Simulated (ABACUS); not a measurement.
# Geometry relaxation, with input and output: LiH (part 3 of 3)

The same run, continued: LiH (2 atoms in the cell); Kohn-Sham DFT of a periodic cell, PBE, PseudoDojo NC SR 0.5 PBE stringent, no spin polarisation (ABACUS 3.10.1); cutoff 1360.57 eV, 10×10×10 k-mesh, fermi-dirac of 0.05 eV. The structure derives from an entry of the Crystallography Open Database.

Geometry of the input (Å; fractional positions):
```
0.0000  2.0368  2.0368
2.0368  0.0000  2.0368
2.0368  2.0368  0.0000
Li 0.0000  0.0000  0.0000
H  0.5000  0.5000  0.5000
```

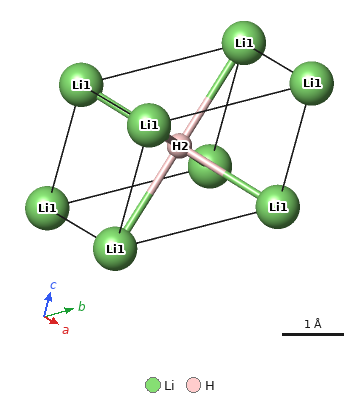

Fig. 1: The geometry at step 2 of the log (ball-and-stick view of the cell of the calculation, seen slightly off an axis; atoms are numbered from 1 in the order of the input).

What the program printed, continued:
```
                          Volume (Bohr^3) = 107.736122
                             Volume (A^3) = 15.964827

 Lattice vectors: (Cartesian coordinate: in unit of a_0)
            +0.000000           +1.998534           +1.998534
            +1.998534           -0.000000           +1.998534
            +1.998534           +1.998534           +0.000000
 Reciprocal vectors: (Cartesian coordinate: in unit of 2 pi/a_0)
            -0.250183           +0.250183           +0.250183
            +0.250183           -0.250183           +0.250183
            +0.250183           +0.250183           -0.250183

 -------------------------------------------
 STEP OF RELAXATION : 3
 -------------------------------------------

[... set-up of the moved cell ...]

 LCAO ALGORITHM --------------- ION=   3  ELEC=   1--------------------------------

 Density error is 0.000619923539
----------------------------------------------------------
     Energy           Rydberg                 eV
----------------------------------------------------------
 E_KohnSham     -15.8409579701       -215.5272901717
 E_Harris       -15.8419022474       -215.5401377232
 E_Fermi        0.1469464691         1.9993092802
----------------------------------------------------------

[... 4 further cycles ...]
 LCAO ALGORITHM --------------- ION=   3  ELEC=   6--------------------------------

 Density error is 0.000000007217
----------------------------------------------------------
     Energy           Rydberg                 eV
----------------------------------------------------------
 E_KohnSham     -15.8409579957       -215.5272905207
 E_KS(sigma->0) -15.8409579957       -215.5272905207
 E_Harris       -15.8409579874       -215.5272904067
 E_band         -6.6473943025        -90.4424393665
 E_one_elec     -8.1359143824        -110.6947940413
 E_Hartree      3.4701108525         47.2132802857
 E_xc           -4.2395672869        -57.6822721559
 E_Ewald        -6.9355871789        -94.3635046091
 E_entropy(-TS) -0.0000000000        -0.0000000000
 E_descf        0.0000000000         0.0000000000
 E_exx          0.0000000000         0.0000000000
 E_Fermi        0.1467119000         1.9961178045
----------------------------------------------------------

 charge density convergence is achieved
 final etot is -215.52729052070 eV
 EFERMI = 1.99611780451 eV

 STATE ENERGY(eV) AND OCCUPATIONS    NSPIN == 1
[... levels at 47 further k points ...]

 correction force for each atom along direction 1 is -0.000000
 correction force for each atom along direction 2 is -0.000000
 correction force for each atom along direction 3 is -0.000000
------------------------------------------------------------------------------------------
 TOTAL-FORCE (eV/Angstrom)
------------------------------------------------------------------------------------------
                       Li1         0.0000000000         0.0000000000         0.0000000000
                        H1         0.0000000000         0.0000000000         0.0000000000
------------------------------------------------------------------------------------------

----------------------------------------------------------------
 TOTAL-STRESS (KBAR)
----------------------------------------------------------------
         2.6113603159        -0.0000000000         0.0000000000
         0.0000000000         2.6113603159         0.0000000000
        -0.0000000000         0.0000000000         2.6113603159
----------------------------------------------------------------
 TOTAL-PRESSURE: 2.611360 KBAR

 Largest gradient in force is 0.000000 eV/A.
 Threshold is 0.010000 eV/A.

 Largest gradient in stress is 2.611360 kbar.
 Threshold is 0.200000 kbar.

 Relaxation is not converged yet!
DIRECT COORDINATES
    atom                   x                   y                   z     mag                  vx                  vy                  vz
taud_Li1            0.0000000000        0.0000000000        0.0000000000  0.0000        0.0000000000        0.0000000000        0.0000000000
taud_H1            0.5000000000        0.5000000000        0.5000000000  0.0000        0.0000000000        0.0000000000        0.0000000000

                          Volume (Bohr^3) = 108.072878
                             Volume (A^3) = 16.014729

 Lattice vectors: (Cartesian coordinate: in unit of a_0)
            +0.000000           +2.000614           +2.000614
            +2.000614           +0.000000           +2.000614
            +2.000614           +2.000614           +0.000000
 Reciprocal vectors: (Cartesian coordinate: in unit of 2 pi/a_0)
            -0.249923           +0.249923           +0.249923
            +0.249923           -0.249923           +0.249923
            +0.249923           +0.249923           -0.249923

 -------------------------------------------
 STEP OF RELAXATION : 4
 -------------------------------------------

[... set-up of the moved cell ...]

 LCAO ALGORITHM --------------- ION=   4  ELEC=   1--------------------------------

 Density error is 0.000971157754
----------------------------------------------------------
     Energy           Rydberg                 eV
----------------------------------------------------------
 E_KohnSham     -15.8409623021       -215.5273491114
 E_Harris       -15.8395107458       -215.5075996753
 E_Fermi        0.1430709362         1.9465799503
----------------------------------------------------------

[... 4 further cycles ...]
 LCAO ALGORITHM --------------- ION=   4  ELEC=   6--------------------------------

 Density error is 0.000000012768
----------------------------------------------------------
     Energy           Rydberg                 eV
----------------------------------------------------------
 E_KohnSham     -15.8409623483       -215.5273497403
 E_KS(sigma->0) -15.8409623483       -215.5273497403
 E_Harris       -15.8409623583       -215.5273498764
 E_band         -6.6516325346        -90.5001034730
 E_one_elec     -8.1466914249        -110.8414232261
 E_Hartree      3.4728112455         47.2500210175
 E_xc           -4.2387062689        -57.6705574053
 E_Ewald        -6.9283759000        -94.2653901264
 E_entropy(-TS) -0.0000000000        -0.0000000000
 E_descf        0.0000000000         0.0000000000
 E_exx          0.0000000000         0.0000000000
 E_Fermi        0.1434410101         1.9516150649
----------------------------------------------------------

 charge density convergence is achieved
 final etot is -215.52734974032 eV
 EFERMI = 1.95161506486 eV

 STATE ENERGY(eV) AND OCCUPATIONS    NSPIN == 1
[... levels at 47 further k points ...]

 correction force for each atom along direction 1 is -0.000000
 correction force for each atom along direction 2 is 0.000000
 correction force for each atom along direction 3 is 0.000000
------------------------------------------------------------------------------------------
 TOTAL-FORCE (eV/Angstrom)
------------------------------------------------------------------------------------------
                       Li1         0.0000000000         0.0000000000         0.0000000000
                        H1         0.0000000000         0.0000000000         0.0000000000
------------------------------------------------------------------------------------------

----------------------------------------------------------------
 TOTAL-STRESS (KBAR)
----------------------------------------------------------------
         1.3942016831         0.0000000000        -0.0000000000
        -0.0000000000         1.3942016831         0.0000000000
        -0.0000000000         0.0000000000         1.3942016831
----------------------------------------------------------------
 TOTAL-PRESSURE: 1.394202 KBAR

 Largest gradient in force is 0.000000 eV/A.
 Threshold is 0.010000 eV/A.

 Largest gradient in stress is 1.394202 kbar.
 Threshold is 0.200000 kbar.

 Relaxation is not converged yet!
DIRECT COORDINATES
    atom                   x                   y                   z     mag                  vx                  vy                  vz
taud_Li1            0.0000000000        0.0000000000        0.0000000000  0.0000        0.0000000000        0.0000000000        0.0000000000
taud_H1            0.5000000000        0.5000000000        0.5000000000  0.0000        0.0000000000        0.0000000000        0.0000000000

                          Volume (Bohr^3) = 108.462084
                             Volume (A^3) = 16.072403

 Lattice vectors: (Cartesian coordinate: in unit of a_0)
            +0.000000           +2.003013           +2.003013
            +2.003013           +0.000000           +2.003013
            +2.003013           +2.003013           +0.000000
 Reciprocal vectors: (Cartesian coordinate: in unit of 2 pi/a_0)
            -0.249624           +0.249624           +0.249624
            +0.249624           -0.249624           +0.249624
            +0.249624           +0.249624           -0.249624

 -------------------------------------------
 STEP OF RELAXATION : 5
 -------------------------------------------

[... set-up of the moved cell ...]

 LCAO ALGORITHM --------------- ION=   5  ELEC=   1--------------------------------

 Density error is 0.000010020504
----------------------------------------------------------
     Energy           Rydberg                 eV
----------------------------------------------------------
 E_KohnSham     -15.8409638402       -215.5273700382
 E_Harris       -15.8409492883       -215.5271720494
 E_Fermi        0.1396822725         1.9004748152
----------------------------------------------------------

[... 2 further cycles ...]
 LCAO ALGORITHM --------------- ION=   5  ELEC=   4--------------------------------

 Density error is 0.000000037740
----------------------------------------------------------
     Energy           Rydberg                 eV
----------------------------------------------------------
 E_KohnSham     -15.8409638402       -215.5273700383
 E_KS(sigma->0) -15.8409638402       -215.5273700383
 E_Harris       -15.8409638087       -215.5273696105
 E_band         -6.6565038551        -90.5663811888
 E_one_elec     -8.1590889352        -111.0101000079
 E_Hartree      3.4759203376         47.2923223850
 E_xc           -4.2377165438        -57.6570915049
 E_Ewald        -6.9200786987        -94.1525009106
 E_entropy(-TS) -0.0000000000        -0.0000000000
 E_descf        0.0000000000         0.0000000000
 E_exx          0.0000000000         0.0000000000
 E_Fermi        0.1396860300         1.9005259394
----------------------------------------------------------

 charge density convergence is achieved
 final etot is -215.52737003831 eV
 EFERMI = 1.90052593939 eV

 STATE ENERGY(eV) AND OCCUPATIONS    NSPIN == 1
 1/47 kpoint (Cartesian) = 0.00000 0.00000 0.00000 (480 pws)
       1     -43.632992       0.002000
       2      -4.797382       0.002000
       3      17.240265       0.000000
       4      18.708650       0.000000
       5      18.708650       0.000000
       6      18.708650       0.000000

 2/47 kpoint (Cartesian) = 0.02496 0.02496 0.02496 (479 pws)
       1     -43.628539       0.016000
       2      -4.621836       0.016000
       3      15.700571       0.000000
       4      18.324679       0.000000
       5      18.513577       0.000000
       6      18.513577       0.000000

 3/47 kpoint (Cartesian) = 0.04992 0.04992 0.04992 (484 pws)
       1     -43.616872       0.016000
       2      -4.105867       0.016000
       3      12.466979       0.000000
       4      17.056179       0.000000
       5      18.089115       0.000000
       6      18.089115       0.000000

 4/47 kpoint (Cartesian) = 0.07489 0.07489 0.07489 (476 pws)
       1     -43.602432       0.016000
       2      -3.308306       0.016000
       3       9.170924       0.000000
       4      15.791414       0.000000
       5      17.753358       0.000000
       6      17.753358       0.000000

 5/47 kpoint (Cartesian) = 0.09985 0.09985 0.09985 (477 pws)
       1     -43.590739       0.016000
       2      -2.428020       0.016000
       3       6.702097       0.000000
       4      14.960950       0.000000
       5      17.704087       0.000000
       6      17.704087       0.000000

 6/47 kpoint (Cartesian) = 0.12481 0.12481 0.12481 (473 pws)
       1     -43.586275       0.008000
       2      -1.975197       0.008000
       3       5.724727       0.000000
       4      14.729951       0.000000
       5      17.790592       0.000000
       6      17.790592       0.000000

[... levels at 41 further k points ...]

 correction force for each atom along direction 1 is -0.000000
 correction force for each atom along direction 2 is -0.000000
 correction force for each atom along direction 3 is -0.000000
------------------------------------------------------------------------------------------
 TOTAL-FORCE (eV/Angstrom)
------------------------------------------------------------------------------------------
                       Li1         0.0000000000         0.0000000000         0.0000000000
                        H1         0.0000000000         0.0000000000         0.0000000000
------------------------------------------------------------------------------------------

----------------------------------------------------------------
 TOTAL-STRESS (KBAR)
----------------------------------------------------------------
         0.0071299007        -0.0000000000         0.0000000000
        -0.0000000000         0.0071299007         0.0000000000
         0.0000000000         0.0000000000         0.0071299007
----------------------------------------------------------------
 TOTAL-PRESSURE: 0.007130 KBAR

 Largest gradient in force is 0.000000 eV/A.
 Threshold is 0.010000 eV/A.

 Largest gradient in stress is 0.007130 kbar.
 Threshold is 0.200000 kbar.

 Relaxation is converged!

 --------------------------------------------
 !FINAL_ETOT_IS -215.5273700383130233 eV
 --------------------------------------------
```

File mulliken.txt:
```
 4
CALCULATE THE MULLIkEN ANALYSIS FOR EACH ATOM
 Total charge:	4
Decomposed Mulliken populations
0                             Zeta of Li              Spin 1
s                                      0              2.0006
s                                      1              0.1611
s                                      2              0.0089
SUM OVER M+Zeta                                       2.1706

pz                                     0              0.2738
px                                     0              0.0822
py                                     0              0.1943
SUM OVER M                                            0.5503
SUM OVER M+Zeta                                       0.5503

SUM OVER M+Zeta+L                                     2.7209

Total Charge on atom:                 Li              2.7209


1                              Zeta of H              Spin 1
s                                      0              1.2372
s                                      1              0.0076
SUM OVER M+Zeta                                       1.2449

pz                                     0              0.0213
px                                     0              0.0026
py                                     0              0.0104
SUM OVER M                                            0.0343
SUM OVER M+Zeta                                       0.0343

SUM OVER M+Zeta+L                                     1.2791

Total Charge on atom:                  H              1.2791
```

Trajectory as extended XYZ (Å, eV, eV/Å), 5 frames, from step=0 to step=4:
```
2
Lattice="0.0000 2.0368 2.0368 2.0368 0.0000 2.0368 2.0368 2.0368 0.0000" Properties=species:S:1:pos:R:3:forces:R:3 step=0 energy=-215.52263 pressure_GPa=-1.78
Li    0.0000    0.0000    0.0000    0.0000   0.0000   0.0000
H     2.0368    2.0368    2.0368    0.0000   0.0000   0.0000
2
Lattice="0.0000 2.0272 2.0272 2.0272 -0.0000 2.0272 2.0272 2.0272 0.0000" Properties=species:S:1:pos:R:3:forces:R:3 step=1 energy=-215.52491 pressure_GPa=-1.31
Li    0.0000    0.0000    0.0000    0.0000   0.0000   0.0000
H     2.0272    2.0272    2.0272    0.0000   0.0000   0.0000
2
Lattice="0.0000 1.9985 1.9985 1.9985 -0.0000 1.9985 1.9985 1.9985 0.0000" Properties=species:S:1:pos:R:3:forces:R:3 step=2 energy=-215.52729 pressure_GPa=0.26
Li    0.0000    0.0000    0.0000    0.0000   0.0000   0.0000
H     1.9985    1.9985    1.9985    0.0000   0.0000   0.0000
2
Lattice="0.0000 2.0006 2.0006 2.0006 0.0000 2.0006 2.0006 2.0006 0.0000" Properties=species:S:1:pos:R:3:forces:R:3 step=3 energy=-215.52735 pressure_GPa=0.14
Li    0.0000    0.0000    0.0000    0.0000   0.0000   0.0000
H     2.0006    2.0006    2.0006    0.0000   0.0000   0.0000
2
Lattice="0.0000 2.0030 2.0030 2.0030 0.0000 2.0030 2.0030 2.0030 0.0000" Properties=species:S:1:pos:R:3:forces:R:3 step=4 energy=-215.52737 pressure_GPa=0.00
Li    0.0000    0.0000    0.0000    0.0000   0.0000   0.0000
H     2.0030    2.0030    2.0030    0.0000   0.0000   0.0000
```

Summary:

| quantity | value |
| --- | --- |
| outcome | converged |
| space group (tolerance 0.01 Å) | Fm-3m (225) |
| electrons treated | 4 |
| free energy | −215.5274 eV |
| Fermi energy | 1.901 eV |
| pressure | 0.00 GPa |
| final volume | 16.07 Å³ |
| largest force (length of the vector) at the end | under 0.001 eV/Å |
| final cell | a = 2.833 Å, b = 2.833 Å, c = 2.833 Å, α = 60.00°, β = 60.00°, γ = 60.00° |
| hardware | 4 threads of Intel Xeon (Sapphire Rapids), 16 GiB of memory available, shared host |

Notes:

Points of doubt noted for this run: home made orbitals.
